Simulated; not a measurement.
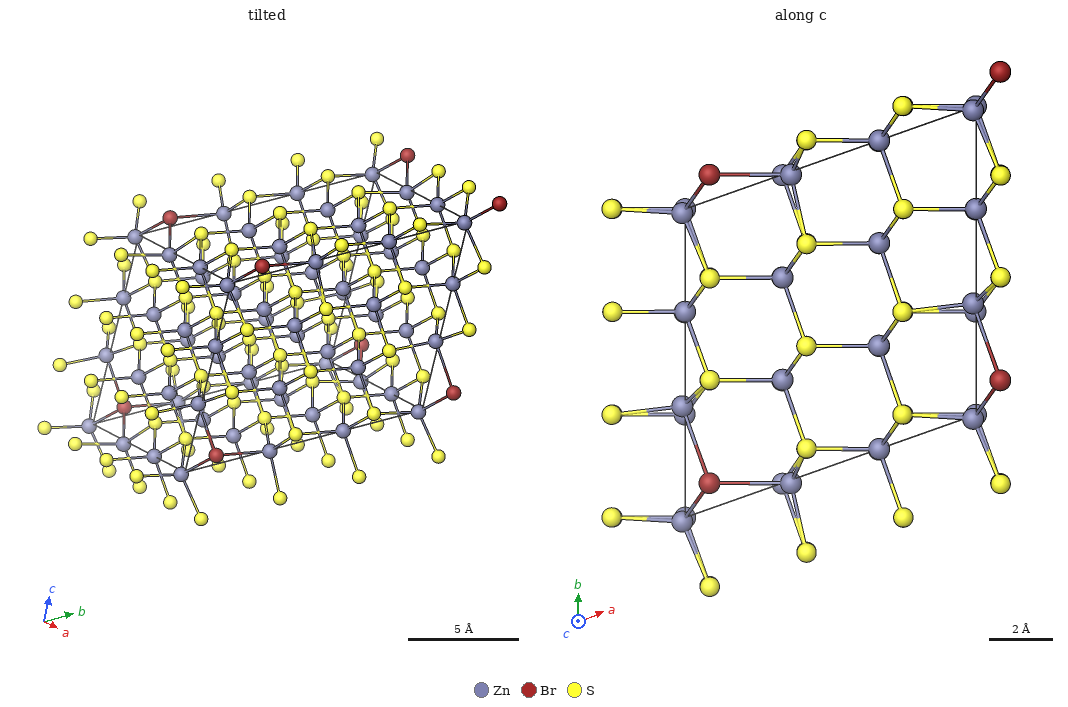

A ball-and-stick rendering, viewed slightly off an axis and along the c axis. The lines enclose the simulation cell; boundary atoms appear with their images. Some neighbours outside the box are added.

The composition is Zn27S26Br.

> How is S coordinated?

Four Zn in a tetrahedral arrangement at about 2.3 Å.

> What does the coordination shell of Br look like?

Each Br has four Zn in a tetrahedral arrangement at about 2.6 Å.

> How do the bonded atoms link up through the crystal?

The bonds build a three-dimensional framework.

The structure was taken from a structure as deposited in the Crystallography Open Database, repeated into a supercell with a point defect put in. The atoms were relaxed in a fixed cell with DFT, PBE, plane-wave PAW, scalar-relativistic, frozen cores.

Run time: the run behind this (54 atoms in its input) took 60 s (wall time) on 4 threads of AMD EPYC 9R45 (Zen 5), with a peak memory of 6.3 GiB. The host was shared, so the time is rough. The program was a development build.
